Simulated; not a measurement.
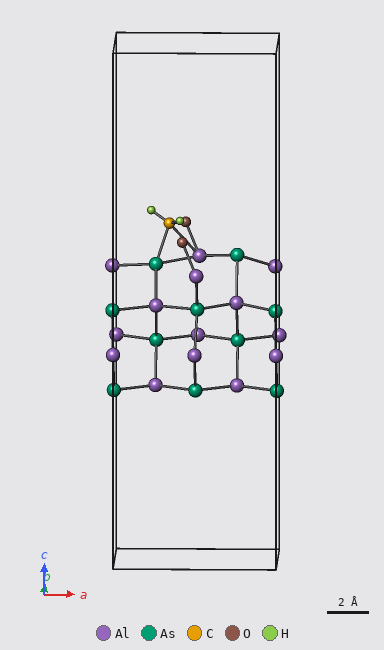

View from the side at a slight tilt, drawn as a ball-and-stick model. The wireframe shows the simulation cell.

Al8As8H2CO, a = 8.01 Å, b = 5.66 Å, c = 25.77 Å, α = 90.00°, β = 90.00°, γ = 90.00°.

Calculation details: DFT PBE+D3(BJ), scalar-relativistic, plane waves, PAW; plane waves up to 420 eV, a 2×3×1 grid in reciprocal space, Gaussian smearing of 0.05 eV, no spin polarisation.

### Metal or not?

A semiconductor at this level, with a gap of 0.95 eV on the k-mesh (the true edges may lie between mesh points, so the gap can be somewhat smaller).

It goes back to a structure based on an entry of the Crystallography Open Database, from which, or from its relaxed cell, a slab was cut and an adsorbate added. The atoms were relaxed in a fixed cell with the program, DFT PBE+D3(BJ), scalar-relativistic, plane waves, PAW, but for eight held in place.

Some atoms or directions were held in place while the rest relaxed, and force components of up to 1.4 eV/Å remain.

Time and hardware: the PBE+D3(BJ) relaxation behind this (20 atoms in its input) took 16 min on 4 threads of Arm Neoverse V1, with a peak memory of 2.1 GiB. The host was shared with other jobs. The program was a development build.
